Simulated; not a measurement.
System: Ta, space group P6_3/mmc (No. 194).

The given structure:
```
Ta
1.0
     2.90037    0.00000    0.00000
    -1.45019    2.51180    0.00000
     0.00000    0.00000    5.16627
Ta
2
Direct
  0.33333 0.66667 0.25000
  0.66667 0.33333 0.75000
```

Computed with an electronic-structure code: plane-wave DFT, no spin polarisation; energies at scaled volumes of the given cell, shape and fractions fixed, counted from the fit's minimum, third-order Birch-Murnaghan fit. Level: PBEsol.

| setting | value |
| --- | --- |
| k mesh | 11×11×5 |
| occupations | Fermi–Dirac |
| smearing width | 0.05 eV |
| potentials | built-in PAW |
| wave cutoff | 420 eV |
| density cutoff | 1680 eV |

Predict the energy and pressure against volume. The volume takes the values 17.69, 18.07, 18.44, 18.82, 19.19, 19.57, 19.95 Å³/atom.

A third-order Birch–Murnaghan fit gives V0 = 18.10 Å³/atom, B0 = 204 GPa and B′ = 4.0. The energy is 6 meV/atom at volume 17.69 Å³/atom and 102 meV/atom at 19.95 Å³/atom; the lowest computed point is at volume 18.07 Å³/atom (0 meV/atom). The pressure falls from 4.91 GPa at volume 17.69 Å³/atom to −16.32 GPa at 19.95 Å³/atom, and changes sign near 18.10 Å³/atom.

| volume (Å³/atom) | energy (meV/atom) | pressure (GPa) |
| --- | --- | --- |
| 17.69 | 6 | 4.91 |
| 18.07 | 0 | 0.40 |
| 18.44 | 4 | −3.66 |
| 18.82 | 17 | −7.33 |
| 19.19 | 38 | −10.64 |
| 19.57 | 67 | −13.63 |
| 19.95 | 102 | −16.32 |

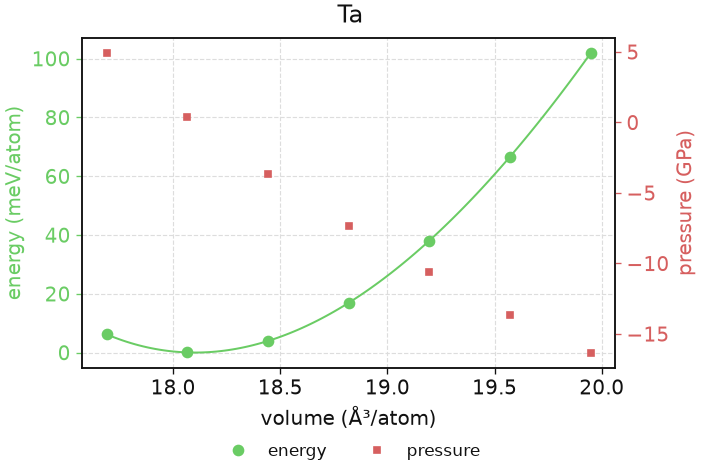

Note: shape and atomic fractions are frozen while scaling, which makes layered, chain and framework solids too stiff.

Time and hardware: the PBEsol equation of state behind this (2 atoms in its input) needed 44 s of wall time on 2 threads of Intel Xeon at 2.5 GHz (Skylake/Cascade Lake). The host was shared, and the program was a development build.
